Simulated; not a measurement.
# Calculations on TiGe2

## 1. Relaxation

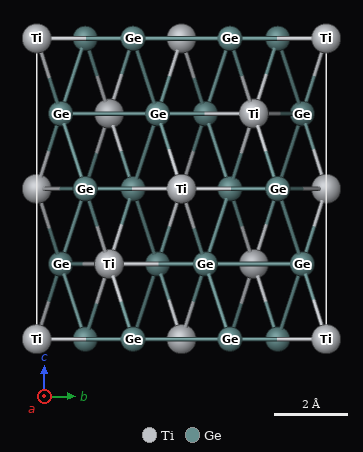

This is the input geometry for a relaxation of solid TiGe₂ (set up in Fddd). A ball-and-stick model of the conventional cell (4 times the calculation's cell), seen along the a axis. Lengths and directions refer to the drawn axes.

Case: relaxed at 40 GPa.

Method: DFT PBE, scalar-relativistic, plane waves, PAW.

The input:
```yaml
crystal:
  lattice:
    - [0.0, 4.1594834447, 4.0020199892]
    - [2.3510881808, 0.0, 4.0020199892]
    - [2.3510881808, 4.1594834447, 0.0]
  atoms:
    - { symbol: Ti, position: [0.0, 0.0, 0.0] }
    - { symbol: Ti, position: [0.25, 0.25, 0.25] }
    - { symbol: Ge, position: [0.6673967982, 0.6673967982, 0.3326032018] }
    - { symbol: Ge, position: [0.3326032018, 0.3326032018, 0.6673967982] }
    - { symbol: Ge, position: [0.5826032018, 0.5826032018, 0.9173967982] }
    - { symbol: Ge, position: [0.9173967982, 0.9173967982, 0.5826032018] }
basis:
  ecutwfc: 420
kpoints:
  mp_grid: { grid: [10, 10, 10] }
hamiltonian:
  xc: pbe
scf:
  occupations: { method: gaussian, width: 0.1 }
output:
  forces: true
  stress: true
  eigenvalues: true
relax:
  adjacent_minimum: "off"
  f_tol: 0.008
  max_steps: 50
  cell: { stress_tol: 0.08, p_target: 40.0 }
```

Run as
```bash
dft run input.yaml --threads 1 --pin off --max-ram 2560MiB --backend cpu --events-out ev --progress --plain --runs-dir out
```

Where does the relaxation end?

Over 3 accepted moves (4 points after the start) the energy rises by 0.112 eV per cell of the calculation. With the target pressure of 40 GPa, the enthalpy E + pV changes by −7.7 meV per cell of the calculation. The largest force component goes from 0.014 to 0.0076 eV/Å. Pressure: 38.63 GPa at the start and 40.01 GPa at the end. The SCF was repeated once at an unchanged geometry on a basis and grid sized afresh for the cell, which shifted the energy by 0.1 meV per cell of the calculation at most. The atoms keep their places relative to the cell (all moves are under 0.005 Å). Cell: a 4.702 → 4.684 Å (−0.4 %), b 8.004 → 7.956 Å (−0.6 %), c 8.319 → 8.349 Å (+0.4 %). Volume −0.6 %. Near-neighbour distances that change, for instance: Ge3–Ge4 2.680 → 2.660 Å, Ti1–Ge3 2.662 → 2.648 Å, Ti1–Ge3 (another image) 2.706 → 2.693 Å, Ge3–Ge4 (another image) 2.697 → 2.688 Å. The space group stays Fddd (No. 70). Cost: 56 s on 1 thread of AMD EPYC 9R45 (Zen 5) (shared host), peak memory 0.8 GiB.

## 2. Relaxation

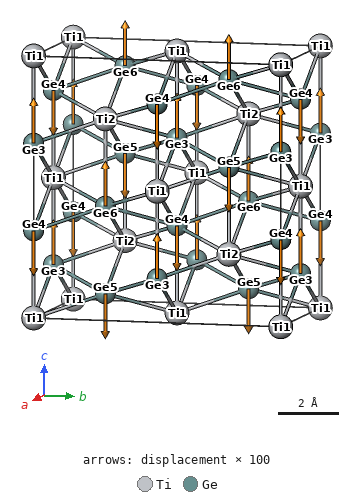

This is a relaxation of a crystal of TiGe2 (set up in Fddd). The starting structure is drawn; orange arrows show the displacements (the part carried along by the change of the cell is left out), 100 times their true length.

Style: ball-and-stick. Shown: the conventional cell (4 times the calculation's cell), slightly off an axis. Lengths and directions refer to the drawn axes.

Level of theory: DFT PBE, scalar-relativistic, plane waves, PAW. (plane-wave cutoff 420 eV; k-point mesh 10 × 10 × 10; occupations gaussian; smearing width 0.1 eV; no spin polarisation; cell and atoms relaxed; force threshold 0.005 eV/Å; at most 80 steps)

Q: Atoms of which element are displaced furthest, and by how much?

A: Germanium: up to 0.016 Å, against 0.000 Å for titanium.

Q: What did the optimiser do to the structure, and how much energy did it gain?

A: The largest moves relative to the cell, 0.016 Å, are those of Ge3, Ge4, Ge5 and Ge6. Ge6 goes along +c. Ti stays in place. Cell: a 5.030 → 5.071 Å (+0.8 %), b 8.594 → 8.828 Å (+2.7 %), c 8.864 → 8.661 Å (−2.3 %). Volume +1.2 %. Some distances before and after: Ti1–Ge3 2.952 → 2.869 Å, Ge3–Ge5 2.598 → 2.656 Å, Ti1–Ge5 2.596 → 2.640 Å, Ti1–Ge3 (another image) 2.918 → 2.927 Å. The space group stays Fddd (No. 70). Over 4 accepted moves (5 points after the start) the energy falls by 18.1 meV per atom. The largest force component goes from 0.12 to 0.0027 eV/Å. The pressure goes from 2.77 to 0.00 GPa. At 1 point the geometry stayed and the basis and grid were re-selected for the new cell (energy shift of less than 0.05 meV per atom at most each time). The run took 95 s on 1 thread of AMD EPYC 9R45 (Zen 5) (shared host), peak memory 0.88 GiB.

## 3. A change

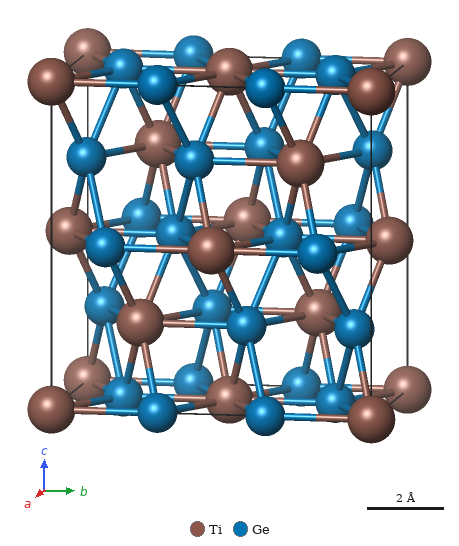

The starting point is solid TiGe$_{2}$ (set up in Fddd). Style: ball-and-stick. Shown: the conventional cell (4 times the calculation's cell), slightly off an axis. Lengths and directions refer to the drawn axes.

Theory: DFT PBE, scalar-relativistic, plane waves, PAW. Set-up: plane-wave cutoff 420 eV; k-point mesh 10 × 10 × 10; occupations gaussian; smearing width 0.1 eV; no spin polarisation.

Change: The crystal is put under a hydrostatic pressure of 10 GPa. Cell and atoms are relaxed at that pressure.

Q: What does the calculation give for the changed structure?

A: The energy rises by 34.0 meV per atom. The pressure goes from 0.0 to 9.9 GPa. Cell: a 5.071 → 4.929 Å (−2.8 %), b 8.661 → 8.406 Å (−2.9 %), c 8.828 → 8.673 Å (−1.8 %). Volume −7.3 %. The largest moves relative to the cell, 0.008 Å, are those of Ge atoms. Ti stays in place. Some distances before and after: Ge–Ti 2.927 → 2.840 Å, Ge–Ti 2.869 → 2.792 Å, Ge–Ge 2.656 → 2.596 Å, Ge–Ti 2.640 → 2.588 Å. The space group stays Fddd (No. 70).

The changed structure in the same view:

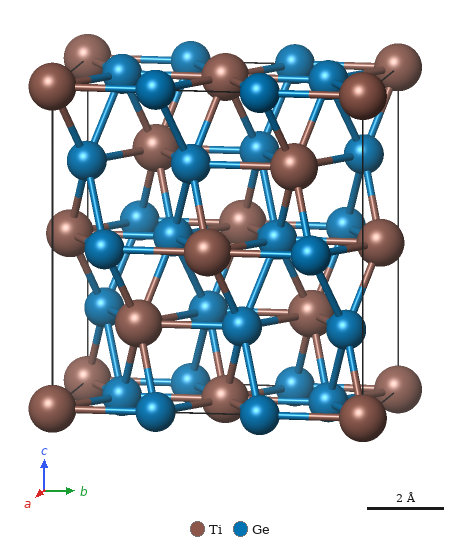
